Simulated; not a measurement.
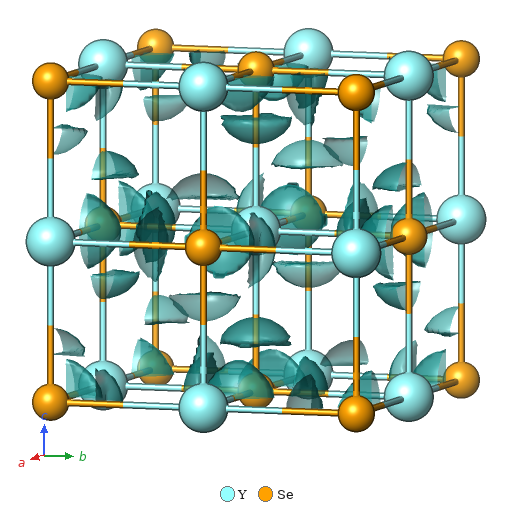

Figure 1: YSe. Deformation density (self-consistent density less superposed neutral spherical atoms): teal surfaces at +0.03, none at −0.03 e/Å³, in the conventional cell seen slightly off an axis (the regions close to the nuclei are left out). Cores are masked to 1.0 Å (Y) and 0.8 Å (Se).

Space group Fm-3m; the calculation finds a residual pressure of about 3 GPa at this fixed cell.

Method: DFT PBE, scalar-relativistic, plane waves, PAW.

Core electrons are frozen (PAW), so the fields are smoothed inside the atomic spheres.

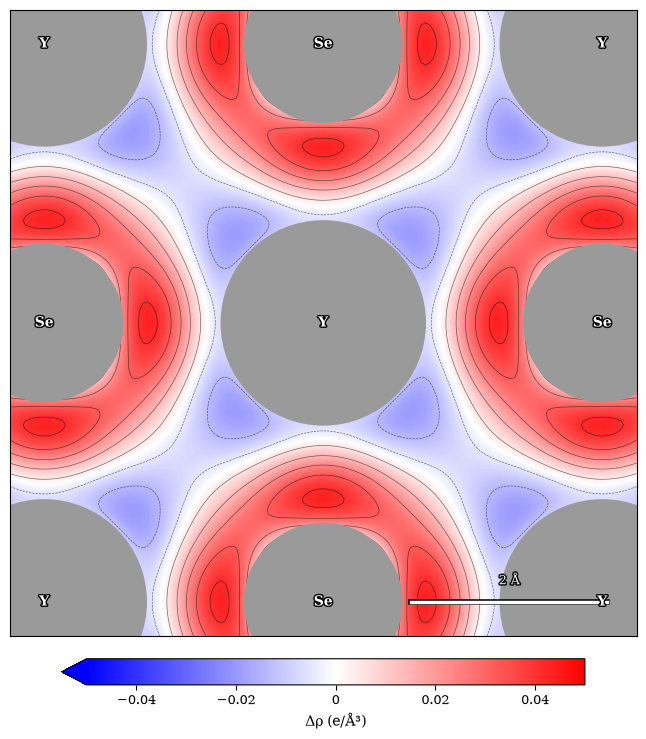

The same field as a map on the (001) plane of the conventional cell, with grey discs over the atomic cores.

Describe the bonding charge.

Se–Y (2.85 Å): Δρ is +0.02 e/Å³ at the midpoint. Over the whole cell, outside the masked cores, the largest gain, 0.04 e/Å³, lies 1.0 Å from a selenium nucleus, and the largest loss, 0.02 e/Å³, lies 1.3 Å from an yttrium nucleus. The rearranged charge, half the integral of |Δρ|, is about 0.16 e an atom. Bader charges: Y +1.59 and Se −1.59 e.

Run time: the run behind this (2 atoms in its input) took 12 s (wall time) on one thread of Arm Neoverse V2, with a peak memory of 0.33 GiB. Command: `dft run input.yaml --threads 1 --pin off --max-ram 3072MiB --backend cpu --events-out ev --progress --plain --runs-dir out`. The host was shared, so the time is rough. The program was a development build.
